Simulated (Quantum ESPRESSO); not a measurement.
**Projected density-of-states run, with input and output: BeI2**

System: BeI2 (P4/mmm, 3 atoms in the cell).
Method: Kohn-Sham DFT of a periodic cell, vdW-DF2, PseudoDojo 0.4 SR PBE stringent, no spin polarisation (Quantum ESPRESSO 7.5).

The structure was made by a generator; it need not be a known phase.

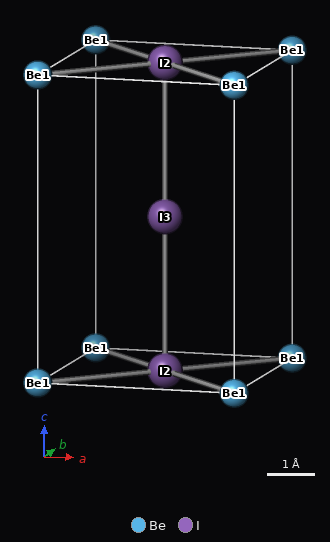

*The structure as given in the input (ball-and-stick view of the cell of the calculation, seen slightly off an axis; atoms are numbered from 1 in the order of the input). An atom can appear more than once, as a periodic image.*

Near neighbours in the periodic cell (some may lie outside the picture): Be has 4 I at 3.10 Å; I has 4 Be at 3.10 Å and 2 I at 3.34 Å; I has 2 I at 3.34 Å.

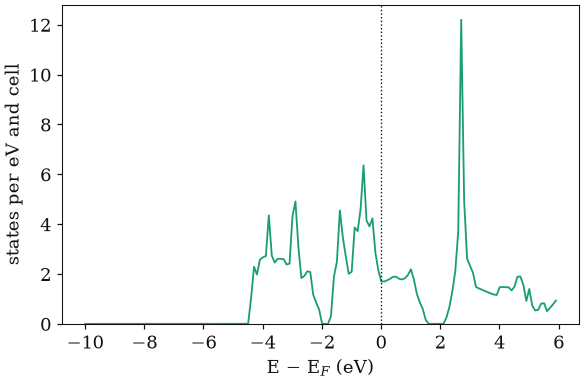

*Density of states from the levels on the mesh of the run, whose fine structure reflects that mesh, with energies from the Fermi level of the run.*

At the top of the window the curve may fall because the computed bands end.

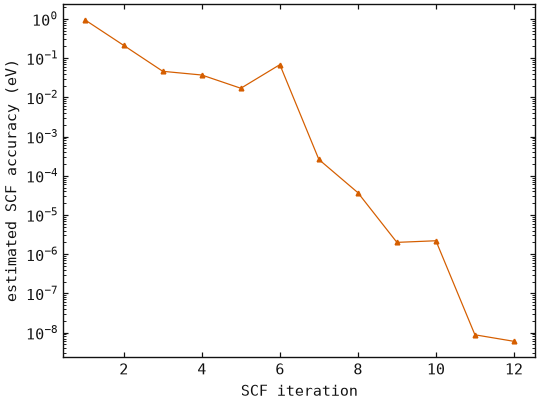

*Convergence of the self-consistent field: estimated SCF accuracy against the iteration.*

The field takes 12 iterations in all.

The input and output of the run follow.

### The input
```
&CONTROL
  calculation = 'scf'
  prefix = 'pwscf'
  outdir = './tmp'
  pseudo_dir = './pseudo'
  tprnfor = .true.
  tstress = .true.
  disk_io = 'low'
/
&SYSTEM
  ibrav = 0
  nat = 3
  ntyp = 2
  ecutwfc = 106
  nbnd = 37
  input_dft = 'vdw-df2'
  occupations = 'smearing'
  smearing = 'gaussian'
  degauss = 0.00734986
/
&ELECTRONS
  conv_thr = 6d-10
  electron_maxstep = 120
  mixing_beta = 0.5
/
ATOMIC_SPECIES
Be     9.0122 Be.upf
I    126.9045 I.upf
CELL_PARAMETERS angstrom
   4.3776427500    0.0000000000    0.0000000000
   0.0000000000    4.3776427500    0.0000000000
   0.0000000000    0.0000000000    6.6884690500
ATOMIC_POSITIONS angstrom
Be     0.0000000000    0.0000000000    0.0000000000
I      2.1888213750    2.1888213750    0.0000000000
I      2.1888213750    2.1888213750    3.3442345250
K_POINTS automatic
3 3 2 0 0 0
```

### File nscf.in
```
&CONTROL
  calculation = 'nscf'
  prefix = 'pwscf'
  outdir = './tmp'
  pseudo_dir = './pseudo'
  disk_io = 'low'
/
&SYSTEM
  ibrav = 0
  nat = 3
  ntyp = 2
  ecutwfc = 106
  nbnd = 37
  input_dft = 'vdw-df2'
  occupations = 'tetrahedra_opt'
/
&ELECTRONS
  conv_thr = 1d-08
  electron_maxstep = 120
  mixing_beta = 0.5
/
ATOMIC_SPECIES
Be     9.0122 Be.upf
I    126.9045 I.upf
CELL_PARAMETERS angstrom
   4.3776427500    0.0000000000    0.0000000000
   0.0000000000    4.3776427500    0.0000000000
   0.0000000000    0.0000000000    6.6884690500
ATOMIC_POSITIONS angstrom
Be     0.0000000000    0.0000000000    0.0000000000
I      2.1888213750    2.1888213750    0.0000000000
I      2.1888213750    2.1888213750    3.3442345250
K_POINTS automatic
5 5 3 0 0 0
```

### File projwfc.in
```
&PROJWFC
  prefix = 'pwscf'
  outdir = './tmp'
  filpdos = 'p'
  Emin = -11
  Emax = 14
  DeltaE = 0.05
/
```

Launched with:
```bash
OMP_NUM_THREADS=1 pw.x -in pw.in > pw.out
OMP_NUM_THREADS=1 pw.x -in nscf.in > nscf.out
OMP_NUM_THREADS=1 projwfc.x -in projwfc.in > projwfc.out
```

### Output
```
This program is part of the open-source Quantum ESPRESSO suite
     for quantum simulation of materials; please cite
         "P. Giannozzi et al., J. Phys.:Condens. Matter 21 395502 (2009);
         "P. Giannozzi et al., J. Phys.:Condens. Matter 29 465901 (2017);
         "P. Giannozzi et al., J. Chem. Phys. 152 154105 (2020);
          URL
     in publications or presentations arising from this work. More details at

     IMPORTANT: XC functional enforced from input :
     Exchange-correlation= VDW-DF2
                           (   1   4  13   0   2   0   0)
     Any further DFT definition will be discarded
     Please, verify this is what you really want

     Message from routine setup:
     using ibrav=0 with symmetry is DISCOURAGED, use correct ibrav instead

     G-vector sticks info
     --------------------
     sticks:   dense  smooth     PW     G-vecs:    dense   smooth      PW
     Sum        2313    2313    621               127571   127571   17991

     Using Slab Decomposition

     bravais-lattice index     =            0
     lattice parameter (alat)  =       8.2725  a.u.
     unit-cell volume          =     864.9758 (a.u.)^3
     number of atoms/cell      =            3
     number of atomic types    =            2
     number of electrons       =        54.00
     number of Kohn-Sham states=           37
     kinetic-energy cutoff     =     106.0000  Ry
     charge density cutoff     =     424.0000  Ry
     scf convergence threshold =      6.0E-10
     mixing beta               =       0.5000
     number of iterations used =            8  plain     mixing
     Exchange-correlation= VDW-DF2
                           (   1   4  13   0   2   0   0)

     celldm(1)=   8.272546  celldm(2)=   0.000000  celldm(3)=   0.000000
     celldm(4)=   0.000000  celldm(5)=   0.000000  celldm(6)=   0.000000

     crystal axes: (cart. coord. in units of alat)
               a(1) = (   1.000000   0.000000   0.000000 )
               a(2) = (   0.000000   1.000000   0.000000 )
               a(3) = (   0.000000   0.000000   1.527870 )

     reciprocal axes: (cart. coord. in units 2 pi/alat)
               b(1) = (  1.000000  0.000000  0.000000 )
               b(2) = (  0.000000  1.000000  0.000000 )
               b(3) = (  0.000000  0.000000  0.654506 )

     PseudoPot. # 1 for Be read from file:
     Be.upf
     Pseudo is Norm-conserving, Zval =  4.0
     Generated using ONCVPSP code by D. R. Hamann
     Using radial grid of 1358 points,  4 beta functions with:
                l(1) =   0
                l(2) =   0
                l(3) =   1
                l(4) =   1

     PseudoPot. # 2 for I  read from file:
     I.upf
     Pseudo is Norm-conserving + core correction, Zval = 25.0
     Generated using ONCVPSP code by D. R. Hamann
     Using radial grid of 1188 points,  8 beta functions with:
                l(1) =   0
                l(2) =   0
                l(3) =   1
                l(4) =   1
                l(5) =   2
                l(6) =   2
                l(7) =   3
                l(8) =   3

     atomic species   valence    mass     pseudopotential
     Be                4.00     9.01220     Be( 1.00)
     I                25.00   126.90450     I ( 1.00)

     16 Sym. Ops., with inversion, found

   Cartesian axes

     site n.     atom                  positions (alat units)
         1        Be     tau(   1) = (   0.0000000   0.0000000   0.0000000  )
         2        I      tau(   2) = (   0.5000000   0.5000000   0.0000000  )
         3        I      tau(   3) = (   0.5000000   0.5000000   0.7639350  )

     number of k points=     6  Gaussian smearing, width (Ry)=  0.0073
                       cart. coord. in units 2pi/alat
        k(    1) = (   0.0000000   0.0000000   0.0000000), wk =   0.1111111
        k(    2) = (   0.0000000   0.0000000  -0.3272530), wk =   0.1111111
        k(    3) = (   0.0000000   0.3333333   0.0000000), wk =   0.4444444
        k(    4) = (   0.0000000   0.3333333  -0.3272530), wk =   0.4444444
        k(    5) = (   0.3333333   0.3333333   0.0000000), wk =   0.4444444
        k(    6) = (   0.3333333   0.3333333  -0.3272530), wk =   0.4444444

     Dense  grid:   127571 G-vectors     FFT dimensions: (  60,  60,  90)

     Initial potential from superposition of free atoms

     starting charge      53.9997, renormalised to      54.0000

     %%%%%%%%%%%%%%%%%%%%%%%%%%%%%%%%%%%%%%%%%%%%%%%%%%%%%%%%%%%%%%%%%%%%%%%%
     %                                                                      %
     % You are using vdW-DF, which was implemented by the Thonhauser group. %
     % Please cite the following two papers that made this development      %
     % possible and the two reviews that describe the various versions:     %
     %                                                                      %
     %   T. Thonhauser et al., PRL 115, 136402 (2015).                      %
     %   T. Thonhauser et al., PRB 76, 125112 (2007).                       %
     %   K. Berland et al., Rep. Prog. Phys. 78, 066501 (2015).             %
     %   D.C. Langreth et al., J. Phys.: Condens. Matter 21, 084203 (2009). %
     %                                                                      %
     % If you are calculating stress with vdW-DF, please also cite:         %
     %                                                                      %
     %   R. Sabatini et al., J. Phys.: Condens. Matter 24, 424209 (2012).   %
     %                                                                      %
     %%%%%%%%%%%%%%%%%%%%%%%%%%%%%%%%%%%%%%%%%%%%%%%%%%%%%%%%%%%%%%%%%%%%%%%%

     %%%%%%%%%%%%%%%%%%%%%%%%%%%%%%%%%%%%%%%%%%%%%%%%%%%%%%%%%%%%%%%%%%%%%%%%
     %                                                                      %
     %  vdW-DF NEWS:                                                        %
     %                                                                      %
     %  * vdW-DF3 is now available. DOI: 10.1021/acs.jctc.0c00471           %
     %    use with input_dft = 'vdW-DF3-opt1' or 'vdW-DF3-opt2'             %
     %                                                                      %
     %  * Unscreened and range-separated hybrid vdW-DF-cx functionals       %
     %    DOI: 10.1063/1.4986522 and 10.1088/1361-648X/ac2ad2               %
     %    use with input_dft = 'vdW-DF-cx0'    and 'vdW-DF-ahcx'            %
     %  * Unscreened and range-separated hybrid vdW-DF2-b86r functionals    %
     %    DOI: 10.1063/1.4986522 and DOI: 10.1103/PhysRevX.12.041003        %
     %    use with input_dft = 'vdW-DF2-br0' and 'vdW-DF2-ahbr'             %
     %                                                                      %
     %%%%%%%%%%%%%%%%%%%%%%%%%%%%%%%%%%%%%%%%%%%%%%%%%%%%%%%%%%%%%%%%%%%%%%%%

     Starting wfcs are   28 randomized atomic wfcs +    9 random wfcs

     Self-consistent Calculation

     iteration #  1     ecut=   106.00 Ry     beta= 0.50
     Davidson diagonalization with overlap
     ethr =  1.00E-02,  avg # of iterations =  7.3

     Threshold (ethr) on eigenvalues was too large:
     Diagonalizing with lowered threshold

     Davidson diagonalization with overlap
     ethr =  1.29E-04,  avg # of iterations =  3.8

     total energy              =   -1280.11170862 Ry
     estimated scf accuracy    <       0.06975526 Ry

     iteration #  2     ecut=   106.00 Ry     beta= 0.50
     Davidson diagonalization with overlap
     ethr =  1.29E-04,  avg # of iterations =  4.2

     total energy              =   -1280.12509125 Ry
     estimated scf accuracy    <       0.01542417 Ry

     iteration #  3     ecut=   106.00 Ry     beta= 0.50
     Davidson diagonalization with overlap
     ethr =  2.86E-05,  avg # of iterations =  2.5

     total energy              =   -1280.12732999 Ry
     estimated scf accuracy    <       0.00337570 Ry

     iteration #  4     ecut=   106.00 Ry     beta= 0.50
     Davidson diagonalization with overlap
     ethr =  6.25E-06,  avg # of iterations =  3.5

     total energy              =   -1280.12883312 Ry
     estimated scf accuracy    <       0.00270404 Ry

     iteration #  5     ecut=   106.00 Ry     beta= 0.50
     Davidson diagonalization with overlap
     ethr =  5.01E-06,  avg # of iterations =  1.5

     total energy              =   -1280.12810449 Ry
     estimated scf accuracy    <       0.00123088 Ry

     iteration #  6     ecut=   106.00 Ry     beta= 0.50
     Davidson diagonalization with overlap
     ethr =  2.28E-06,  avg # of iterations =  3.5

     total energy              =   -1280.12815213 Ry
     estimated scf accuracy    <       0.00501608 Ry

     iteration #  7     ecut=   106.00 Ry     beta= 0.50
     Davidson diagonalization with overlap
     ethr =  2.28E-06,  avg # of iterations =  2.7

     total energy              =   -1280.12867025 Ry
     estimated scf accuracy    <       0.00001900 Ry

     iteration #  8     ecut=   106.00 Ry     beta= 0.50
     Davidson diagonalization with overlap
     ethr =  3.52E-08,  avg # of iterations =  2.0

     total energy              =   -1280.12867406 Ry
     estimated scf accuracy    <       0.00000273 Ry

     iteration #  9     ecut=   106.00 Ry     beta= 0.50
     Davidson diagonalization with overlap
     ethr =  5.06E-09,  avg # of iterations =  2.0

     total energy              =   -1280.12867425 Ry
     estimated scf accuracy    <       0.00000015 Ry

     iteration # 10     ecut=   106.00 Ry     beta= 0.50
     Davidson diagonalization with overlap
     ethr =  2.75E-10,  avg # of iterations =  4.0

     total energy              =   -1280.12867430 Ry
     estimated scf accuracy    <       0.00000016 Ry

     iteration # 11     ecut=   106.00 Ry     beta= 0.50
     Davidson diagonalization with overlap
     ethr =  2.75E-10,  avg # of iterations =  1.0

     total energy              =   -1280.12867432 Ry
     estimated scf accuracy    <          6.5E-10 Ry

     iteration # 12     ecut=   106.00 Ry     beta= 0.50
     Davidson diagonalization with overlap
     ethr =  1.21E-12,  avg # of iterations =  4.3

     End of self-consistent calculation

          k = 0.0000 0.0000 0.0000 ( 15953 PWs)   bands (ev):

  -172.0166-170.4033-119.3527-119.2957-119.2957-117.8663-117.6232-117.6232
   -99.6548 -42.2742 -42.2616 -42.2616 -42.2181 -42.2129 -40.7780 -40.7098
   -40.7098 -40.5043 -40.5038  -9.7631  -7.8392  -0.7332   0.8464   0.8464
     2.4237   3.2069   3.2069   4.3617   6.5253   8.1712   8.1712   8.5850
     8.7306  11.0087  11.0087  11.4659  11.4938

          k = 0.0000 0.0000-0.3273 ( 15986 PWs)   bands (ev):

  -172.0166-170.4033-119.3527-119.2957-119.2957-117.8663-117.6232-117.6232
   -99.6548 -42.2741 -42.2616 -42.2616 -42.2181 -42.2129 -40.7781 -40.7098
   -40.7098 -40.5043 -40.5038  -9.6632  -8.0682   0.8512   0.9072   0.9072
     1.8384   2.5180   3.0503   3.0503   6.1435   8.1768   8.1768   8.7881
     9.8860  10.5977  12.5083  12.5084  12.6038

          k = 0.0000 0.3333 0.0000 ( 15943 PWs)   bands (ev):

  -172.0166-170.4033-119.3527-119.2957-119.2957-117.8663-117.6232-117.6232
   -99.6548 -42.2741 -42.2616 -42.2616 -42.2179 -42.2130 -40.7780 -40.7098
   -40.7098 -40.5041 -40.5039  -9.6478  -7.7513  -0.7782  -0.5383   1.1861
     2.1856   3.3258   4.3270   4.4708   5.7356   6.4358   6.5585  10.0143
    10.7164  11.1581  11.5399  11.8548  12.5803

          k = 0.0000 0.3333-0.3273 ( 15938 PWs)   bands (ev):

  -172.0166-170.4033-119.3527-119.2957-119.2957-117.8662-117.6232-117.6232
   -99.6548 -42.2740 -42.2616 -42.2616 -42.2179 -42.2130 -40.7780 -40.7098
   -40.7098 -40.5041 -40.5039  -9.5481  -7.9766  -0.7110   1.0534   1.2540
     1.9091   2.0229   3.1698   4.3615   6.1986   6.4473   6.5799   9.9484
    10.6121  11.5486  12.3244  12.5811  12.9142

          k = 0.3333 0.3333 0.0000 ( 15939 PWs)   bands (ev):

  -172.0166-170.4033-119.3527-119.2957-119.2957-117.8663-117.6232-117.6232
   -99.6548 -42.2740 -42.2616 -42.2616 -42.2177 -42.2130 -40.7779 -40.7098
   -40.7098 -40.5039 -40.5039  -9.5366  -7.6663  -0.4407  -0.3821  -0.1439
     2.3343   2.3957   3.2503   4.5589   5.9835   7.2276   8.6298   8.8970
     9.9189  10.0064  11.9223  12.6667  13.2583

          k = 0.3333 0.3333-0.3273 ( 15930 PWs)   bands (ev):

  -172.0166-170.4033-119.3527-119.2957-119.2957-117.8663-117.6232-117.6232
   -99.6548 -42.2740 -42.2616 -42.2616 -42.2177 -42.2130 -40.7779 -40.7098
   -40.7098 -40.5039 -40.5039  -9.4366  -7.8892  -0.3715  -0.0721   1.2073
     2.0880   2.1522   2.1823   3.2770   6.1540   7.2345   8.6314  10.4331
    10.4771  11.1260  11.4646  11.4692  13.5025

     the Fermi energy is     3.3923 ev

!    total energy              =   -1280.12867432 Ry
     estimated scf accuracy    <          4.4E-10 Ry
     smearing contrib. (-TS)   =      -0.00097912 Ry
     internal energy E=F+TS    =   -1280.12769520 Ry

     The total energy is F=E-TS. E is the sum of the following terms:
     one-electron contribution =   -1165.10136545 Ry
     hartree contribution      =     532.26562491 Ry
     xc contribution           =    -164.28216198 Ry
     ewald contribution        =    -483.00979268 Ry

     convergence has been achieved in  12 iterations

     Forces acting on atoms (cartesian axes, Ry/au):

     atom    1 type  1   force =     0.00000000    0.00000000    0.00000000
     atom    2 type  2   force =     0.00000000    0.00000000    0.00000000
     atom    3 type  2   force =     0.00000000    0.00000000    0.00000000

     Total force =     0.000000     Total SCF correction =     0.000000

     Computing stress (Cartesian axis) and pressure

          total   stress  (Ry/bohr**3)                   (kbar)     P=      -22.90
  -0.00016481   0.00000000   0.00000000          -24.24        0.00        0.00
   0.00000000  -0.00016481   0.00000000            0.00      -24.24        0.00
   0.00000000   0.00000000  -0.00013749            0.00        0.00      -20.23

=------------------------------------------------------------------------------=
   JOB DONE.
=------------------------------------------------------------------------------=
```

### Results in brief

```json
{"quantity": "outcome", "value": "converged"}
{"quantity": "space group (tolerance 0.01 Å)", "value": "P4/mmm (123)"}
{"quantity": "electrons treated", "value": "54"}
{"quantity": "free energy", "value": "−17417.0379 eV"}
{"quantity": "Fermi energy", "value": "3.392 eV"}
{"quantity": "gap on the k-point mesh", "value": "none (metallic)"}
{"quantity": "pressure", "value": "−2.29 GPa"}
{"quantity": "largest force (length of the vector)", "value": "under 0.001 eV/Å"}
{"quantity": "hardware", "value": "1 thread of AMD EPYC (Zen 4), 16 GiB of memory available, shared host"}
{"quantity": "wall time", "value": "5.1 min"}
{"quantity": "peak memory", "value": "0.43 GiB"}
```

### Remarks

Further notes kept with the run: potentials made for another functional. Points of doubt noted for this run: coarse mesh; potentials made for another functional.
